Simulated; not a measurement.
# Run report: Ni2Si, single-point calculation (part 1 of 2)

Ni2Si (P6₃/mmc, 6 atoms in the cell), computed with DFT r2SCAN, scalar-relativistic, plane waves, PAW, spin-polarised.

The structure derives from an entry of the Crystallography Open Database.

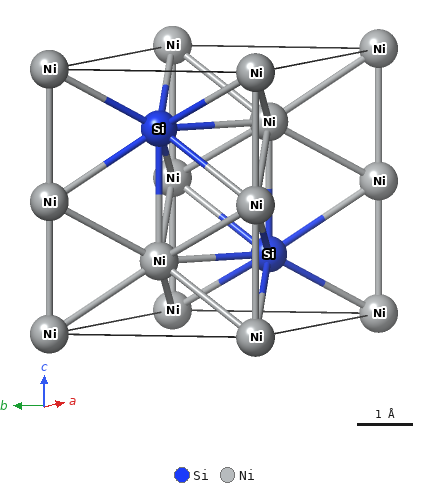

Fig. 1: The structure as given in the input (ball-and-stick view of the cell of the calculation, seen at an oblique angle). An atom can appear more than once, as a periodic image. Near neighbours in the periodic cell (some may lie outside the picture): Si has 11 Ni at 2.21 to 2.54 Å; Ni has 8 Ni at 2.47 to 2.54 Å and 6 Si at 2.54 Å; Ni has 6 Ni at 2.54 Å and 5 Si at 2.21 to 2.47 Å.

Results in brief

- outcome: converged
- space group (tolerance 0.01 Å): P6₃/mmc (194)
- electrons treated: 80
- free energy: −24662.1921 eV
- Fermi energy: 17.817 eV
- gap on the k-point mesh: none (metallic)
- net moment of the cell: 0.00 μB
- integrated absolute moment: 0.00 μB
- pressure: 3.38 GPa
- largest force (length of the vector): under 0.001 eV/Å
- hardware: 4 threads of Intel Xeon @ 2.50GHz (Skylake/Cascade Lake), 192 GiB of memory available, shared host
- wall time: 24 s (CPU time 82 s)
- peak memory: 0.7 GiB

The electronic state found may not be the lowest one. Warnings of the run: starting moments were lost or changed; no lower state was ruled out.

The input
```yaml
crystal:
  lattice:
    - [3.836, 0.0, 0.0]
    - [-1.918, 3.3220734489, 0.0]
    - [0.0, 0.0, 4.948]
  atoms:
    - { symbol: Si, position: [0.3333333333, 0.6666666667, 0.75] }
    - { symbol: Si, position: [0.6666666667, 0.3333333333, 0.25] }
    - { symbol: Ni, position: [0.0, 0.0, 0.0], spin: 2.0 }
    - { symbol: Ni, position: [0.0, 0.0, 0.5], spin: 2.0 }
    - { symbol: Ni, position: [0.3333333333, 0.6666666667, 0.25], spin: 2.0 }
    - { symbol: Ni, position: [0.6666666667, 0.3333333333, 0.75], spin: 2.0 }
basis:
  ecutwfc: 500
kpoints:
  mp_grid: { grid: [6, 6, 4] }
hamiltonian:
  xc: r2scan
scf:
  occupations: { method: gaussian, width: 0.1 }
  lower_state_search: "off"
output:
  forces: true
  stress: true
  eigenvalues: true
  populations: true
magnetization:
  spin_polarized: true
```

Command:
```bash
dft run input.yaml --threads 4 --pin off --max-ram 9216MiB --backend cpu --events-out ev --progress --plain --runs-dir out
```

What the program printed
```
Engine: dft, x86_64-unknown-linux-gnu
Pseudopotentials: kind: paw
Pseudopotential: Si, paw, valence charge 4, recommended cutoff 500 eV (meta_gga), Si.paw
Pseudopotential: Ni, paw, valence charge 18, recommended cutoff 500 eV (meta_gga), Ni.paw
Functional definition: r2SCAN
  parameter k0 = 0.174
  parameter k1 = 0.065
  parameter a1 = 4.9479
  exchange = r2scan_x(k0 = k0, k1 = k1, a1 = a1)
  correlation = r2scan_c
Crystal: 6 atoms, lattice volume = 63.055 Å³
Basis set: ecut = 500 eV, 1585 PW (Γ), exchange–correlation on 120×120×160 points (64 copies of the dense FFT grid, shifted against one another)
Bands: 53, of which v1, the nominal top of the filled ones, is band 40 counted from 1 (39 counted from 0)
Symmetry: 24 space group operations
Space group: P63/mmc (ITA 194), of the structure as read, at distance tolerance 4.0e-5 Å
Magnetic group: BNS 194.263 (UNI 1493), of the structure as read, at distance tolerance 4.0e-5 Å
k-points: 21 of 144
Non-local potential: Si, projectors of the file, l = 0: 2, l = 1: 2, l = 2: 2
Non-local potential: Ni, projectors of the file, l = 0: 3, l = 1: 2, l = 2: 3, l = 3: 1
PAW form: soft (Blöchl's): semilocal exchange-correlation on the pseudo side does not see the compensation charge
PAW frozen core: Si, regenerated for the run's functional (the file was generated under x = pbe(κ = 0.804, μ = 0.2195149727645171), c = pbe(β = 0.06672455060314922))
PAW frozen core: Ni, regenerated for the run's functional (the file was generated under x = pbe(κ = 0.804, μ = 0.2195149727645171), c = pbe(β = 0.06672455060314922))
PAW one-centre angular grid: Si, 302 points (default); XC on 160 Gauss nodes
PAW one-centre angular grid: Ni, 590 points (default); XC on 160 Gauss nodes
Initial density: superposition of atomic densities (chi_scale 0.1, normalization cell)
Starting moments: Σ|m| = 8 μB on 4 of 6 sites
Initial wavefunctions: pseudopotential atomic-orbital guess
Functional: x = r2scan, c = r2scan; τ floored in thin density (d = 2e-4 eV/Å³)
```
